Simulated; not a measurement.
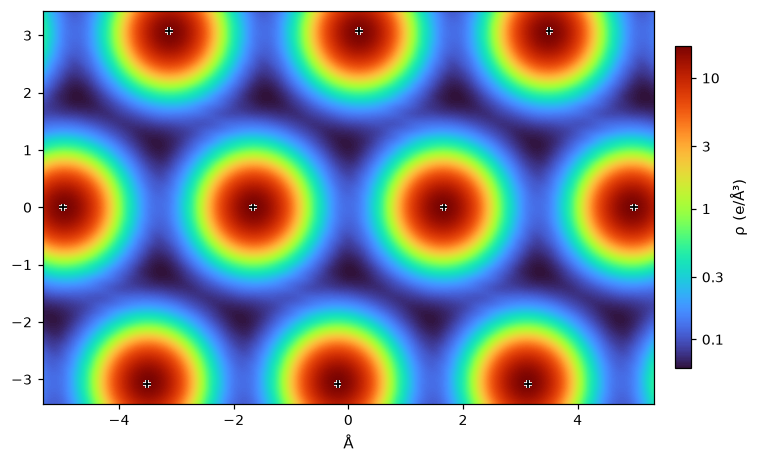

The valence charge density (pseudo) on a plane through atoms (crosses mark nuclei in the plane).

Theory: DFT, r2SCAN, PAW with the program's default frozen-core files, scalar-relativistic.

Candidates:
A. HfGeTe, a = 3.73 Å, b = 3.73 Å, c = 10.14 Å, α = 90.00°, β = 90.00°, γ = 90.00°. Space group P4/nmm; a cell that goes back to a database of computed crystals (as listed there, or changed since), not necessarily the ambient phase.
B. Hg, a = 3.32 Å, b = 3.41 Å, c = 8.30 Å, α = 95.86°, β = 96.63°, γ = 115.57°. Space group P-1; a cell that goes back to a database of computed crystals (as listed there, or changed since), not necessarily the ambient phase.

Which system is this?

Candidate B: Hg on the (001) plane of the conventional cell, which holds Hg. Hg–Hg (3.32 Å): the density is about 0.13 e/Å³ at the midpoint. Hg–Hg (3.41 Å): ρ is about 0.11 e/Å³ halfway.

Run times: of two timed runs behind this (inputs of 3 to 6 atoms), the shorter took 92 s of wall time and the longer 2 min, on 1 to 2 threads of AMD EPYC 7R43 (Zen 3) or Arm Neoverse V1. The hosts were shared, so the times are rough. The program was a development build.
